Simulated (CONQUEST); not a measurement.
## Single-point calculation of Ni

The run: single-point calculation of Ni (2 atoms in the cell). Method and program: Kohn-Sham DFT of a periodic cell, PBEsol, PseudoDojo NC PBEsol, spin-polarised (CONQUEST 1.3).

The structure derives from a Materials Project entry. It belongs to a series of runs on one base structure; here: atoms of the box moved at random by about 0.05 A.

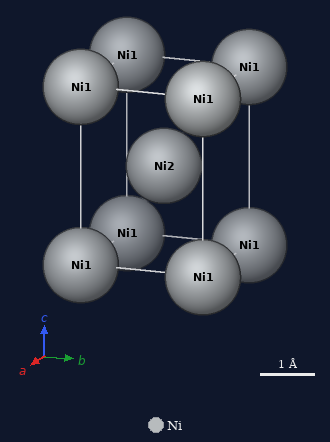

Fig. 1: The structure as given in the input (spheres-only view of the cell of the calculation, seen slightly off an axis; atoms are numbered from 1 in the order of the input). An atom can appear more than once, as a periodic image.

Key numbers

| quantity | value |
| --- | --- |
| outcome | converged |
| space group (tolerance 0.01 Å) | Pmmn (59) |
| electrons treated | 36 |
| free energy | −9123.5282 eV |
| gap on the k-point mesh | none (metallic) |
| net moment of the cell | 1.24 μB |
| pressure | −0.77 GPa |
| largest force (length of the vector) | 0.139 eV/Å |
| hardware | 1 thread of Intel Xeon (Granite Rapids), 32 GiB of memory available, shared host |
| wall time | 3.2 min |
| peak memory | 0.7 GiB |

Input file
```
IO.Title Ni
IO.Coordinates coords.dat
IO.FractionalAtomicCoords T
IO.Iprint 2
IO.Iprint_init 1
General.NumberOfSpecies 1
General.PseudopotentialType hamann
AtomMove.TypeOfRun static
AtomMove.FullStress T
Grid.GridCutoff 150
DM.SolutionMethod diagon
Diag.MPMesh T
Diag.GammaCentred T
Diag.MPMeshX 11
Diag.MPMeshY 11
Diag.MPMeshZ 8
Diag.kT 0.00183747
minE.SCTolerance 1e-6
SC.MaxIters 100
IO.AtomChargeOutput T
Spin.SpinPolarised T
Spin.FixSpin F
SC.LinearMixingFactor 0.3
SC.MaxPulay 8
%block ChemicalSpeciesLabel
1 58.690 Ni
%endblock
%block Ni
Atom.SpinNeUp 9.5000
Atom.SpinNeDn 8.5000
%endblock
```

Command:
```bash
OMP_NUM_THREADS=1 Conquest
```

Log
```
Simulation cell dimensions:     4.6436 a0 x     4.6436 a0 x     6.5671 a0

      Atomic coordinates (a0)
         Atom         X         Y         Z  Species
            1    4.6231    4.6407    6.5222        1
            2    2.2921    2.2742    3.2391        1

         Monkhorst-Pack mesh:  11 x  11 x   8 gamma-centred
        This calculation includes non-local pseudopotentials,
         with a maximum core radius of      6.54157616

    Job title: Ni
    Job to be run: static calculation

    Ground state search:
      Support functions represented with PAO basis
      1:1 PAO to SF mapping
      Spin-polarised electrons; population difference free
      Solving for the K matrix using diagonalisation
      Using Fermi-Dirac smearing

    Integration grid size:     32 x   32 x   40

    Integration grid spacing:  0.145 a0 x 0.145 a0 x 0.164 a0

    Number of species:  1
    --------------------------------------------------------
    |   #  mass (au)  Charge (e)  SF Rad (a0)  NSF  Label  |
    --------------------------------------------------------
    |   1     58.690      18.000        6.731   19  Ni     |
    --------------------------------------------------------
          SCF tolerance:                 0.00000100
          SCF iterations:               100

    LibXC version:  6. 2. 2
    Using the GGA functional Perdew, Burke & Ernzerhof SOL
    Using the GGA functional Perdew, Burke & Ernzerhof SOL

           radial cut-off to be used is taken to be max PAO cut-off radius for this species:    6.541576

           greatest ang. mom. for making density from PAOs:  2
    Minimum blocs/proc is      640. Maximum blocs/proc is      640
    set_atom_dens: In set_atomic_density, electrons (spin=1):      19.000000000000
    set_atom_dens: In set_atomic_density, electrons (spin=2):      17.000000000000
 matrix_size & matrix_size_padH =           38          38

    Screened ion int: energy:    -281.990375092907 Ha

    new_SC_potl: Starting.  Tolerance:  0.10000E-05

    PulayMixSC: Starting Pulay mixing, A_up =  0.300 A_dn =  0.300
    PulayMixSC: Spin populations are to be relaxed.
          Harris-Foulkes Energy            :      -335.280269166306709 Ha
          GroundState Energy (E-(1/2)TS)   :      -335.280785203784944 Ha
          Free Energy (E-TS)               :      -335.281301241263179 Ha
          DFT Total Energy                 :      -335.281343898109355 Ha
          Total number of electrons        :        35.999999999999972
          Number of electrons spin up      :        18.999999999999943
          Number of electrons spin down    :        17.000000000000032
          Spin polarisation (NeUP - NeDN)  :         1.999999999999911
    PulayMixSC: Pulay iteration     1 residual:              0.39605E-02
          Harris-Foulkes Energy            :      -335.281095752794386 Ha
          GroundState Energy (E-(1/2)TS)   :      -335.281603313310939 Ha
          Free Energy (E-TS)               :      -335.282110873827548 Ha
          DFT Total Energy                 :      -335.282306515501773 Ha
          Total number of electrons        :        36.000004032492100
          Number of electrons spin up      :        18.897504562919188
          Number of electrons spin down    :        17.102499469572916
          Spin polarisation (NeUP - NeDN)  :         1.795005093346273
    PulayMixSC: Pulay iteration     2 residual:              0.27491E-02
          Harris-Foulkes Energy            :      -335.282415093221573 Ha
          GroundState Energy (E-(1/2)TS)   :      -335.282914217937901 Ha
          Free Energy (E-TS)               :      -335.283413342654228 Ha
          DFT Total Energy                 :      -335.282462090607510 Ha
          Total number of electrons        :        36.000013709447543
          Number of electrons spin up      :        18.682617921187720
          Number of electrons spin down    :        17.317395788259827
          Spin polarisation (NeUP - NeDN)  :         1.365222132927894
    PulayMixSC: Pulay iteration     3 residual:              0.45613E-03
          Harris-Foulkes Energy            :      -335.282474519556274 Ha
          GroundState Energy (E-(1/2)TS)   :      -335.282973164027339 Ha
          Free Energy (E-TS)               :      -335.283471808498348 Ha
          DFT Total Energy                 :      -335.282459858446771 Ha
          Total number of electrons        :        36.000015263278598
          Number of electrons spin up      :        18.635413671589351
          Number of electrons spin down    :        17.364601591689244
          Spin polarisation (NeUP - NeDN)  :         1.270812079900107
    PulayMixSC: Pulay iteration     4 residual:              0.11173E-03
          Harris-Foulkes Energy            :      -335.282485778241210 Ha
          GroundState Energy (E-(1/2)TS)   :      -335.282984476753938 Ha
          Free Energy (E-TS)               :      -335.283483175266667 Ha
          DFT Total Energy                 :      -335.282331883385837 Ha
          Total number of electrons        :        36.000014849321758
          Number of electrons spin up      :        18.631564583267963
          Number of electrons spin down    :        17.368450266053795
          Spin polarisation (NeUP - NeDN)  :         1.263114317214168
    PulayMixSC: Pulay iteration     5 residual:              0.18990E-03
          Harris-Foulkes Energy            :      -335.282480206957246 Ha
          GroundState Energy (E-(1/2)TS)   :      -335.282978026593810 Ha
          Free Energy (E-TS)               :      -335.283475846230317 Ha
          DFT Total Energy                 :      -335.282480299891745 Ha
          Total number of electrons        :        36.000013938251278
          Number of electrons spin up      :        18.620655396727891
          Number of electrons spin down    :        17.379358541523388
          Spin polarisation (NeUP - NeDN)  :         1.241296855204503
    PulayMixSC: Pulay iteration     6 residual:              0.19327E-04
          Harris-Foulkes Energy            :      -335.282480545436954 Ha
          GroundState Energy (E-(1/2)TS)   :      -335.282978155621322 Ha
          Free Energy (E-TS)               :      -335.283475765805690 Ha
          DFT Total Energy                 :      -335.282480567331390 Ha
          Total number of electrons        :        36.000014316490251
          Number of electrons spin up      :        18.617091660169457
          Number of electrons spin down    :        17.382922656320797
          Spin polarisation (NeUP - NeDN)  :         1.234169003848660
    PulayMixSC: Pulay iteration     7 residual:              0.11973E-04
          Harris-Foulkes Energy            :      -335.282480707929778 Ha
          GroundState Energy (E-(1/2)TS)   :      -335.282978304604740 Ha
          Free Energy (E-TS)               :      -335.283475901279701 Ha
          DFT Total Energy                 :      -335.282480708177900 Ha
          Total number of electrons        :        36.000014404599625
          Number of electrons spin up      :        18.618404590140166
          Number of electrons spin down    :        17.381609814459463
          Spin polarisation (NeUP - NeDN)  :         1.236794775680703
    PulayMixSC: Pulay iteration     8 residual:              0.19411E-05
          Harris-Foulkes Energy            :      -335.282480709983929 Ha
          GroundState Energy (E-(1/2)TS)   :      -335.282978302044398 Ha
          Free Energy (E-TS)               :      -335.283475894104811 Ha
          DFT Total Energy                 :      -335.282480709990125 Ha
          Total number of electrons        :        36.000014457583447
          Number of electrons spin up      :        18.618662005889988
          Number of electrons spin down    :        17.381352451693463
          Spin polarisation (NeUP - NeDN)  :         1.237309554196525
    PulayMixSC: Pulay iteration     9 residual:              0.64867E-06
    PulayMixSC: Reached SCF tolerance of  0.64867E-06 after      9 iterations
      | Number of electrons (u/d)=        18.618662       17.381352
      |* band energy as 2Tr[K.H] =       -54.773995597470218 Ha
      |  screened ion-ion energy =      -281.990375092906959 Ha
      |  Ha correction           =        -0.229739946410712 Ha
      |  XC correction           =         1.711630409434173 Ha
      | GS Energy as E-(1/2)TS   =      -335.282978302044398 Ha
      | Free Energy as E-TS      =      -335.283475894104811 Ha
      |* Harris-Foulkes energy   =      -335.282480709983929 Ha
      |* DFT total energy        =      -335.282480709990125 Ha
      |  estimated accuracy      =         0.000000000006196 Ha

    force: Forces on atoms (Ha/a0)
    force:  Atom   X              Y              Z
    force:     1  -0.0005784459  -0.0026393415   0.0001337933
    force:     2   0.0004377977   0.0025844966   0.0000250854

    force: Maximum force :        0.00263934(Ha/a0) on atom         1 in y direction
    force: Force Residual:        0.00266370 Ha/a0
    force: Total stress:          0.83041559    -0.05184900     0.01290847 GPa
                            -0.05184900     0.85130109     0.01084744
                             0.01290847     0.01084744     0.63192079
    force: Average pressure:     -0.77121249 GPa

    force: Finished force
    get_E_and_F: Change in energy during last step of electronic optimisation: -0.20542E-08

    BIBLIOGRAPHY: Please consider citing the following references in the conquest.bib file

    CONQUEST:         Bowler2002pt, Miyazaki2004, Nakata2020
    Basis:            Bowler2019
    DM:               Bowler:2006xr
    Pseudopotentials: Hamann2013, Bowler2019
    XC references from LibXC:
```

File coords.dat
```
    4.6436225075     0.0000000000     0.0000000000
    0.0000000000     4.6436225075     0.0000000000
    0.0000000000     0.0000000000     6.5670739299
2
 -0.0044110000  -0.0006250000  -0.0068350000 1 T T T
  0.4935990000   0.4897370000   0.4932270000 1 T T T
```

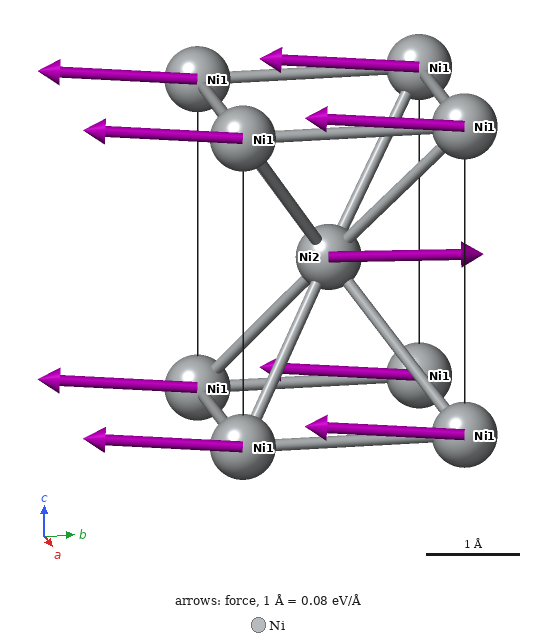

Fig. 2: Forces on the atoms as pink arrows (ball-and-stick view of the cell of the calculation, seen slightly off an axis; atoms are numbered from 1 in the order of the input). The largest act on Ni1 (0.14 eV/Å); Ni2 (0.13 eV/Å). The geometry is not a stationary point of this energy.
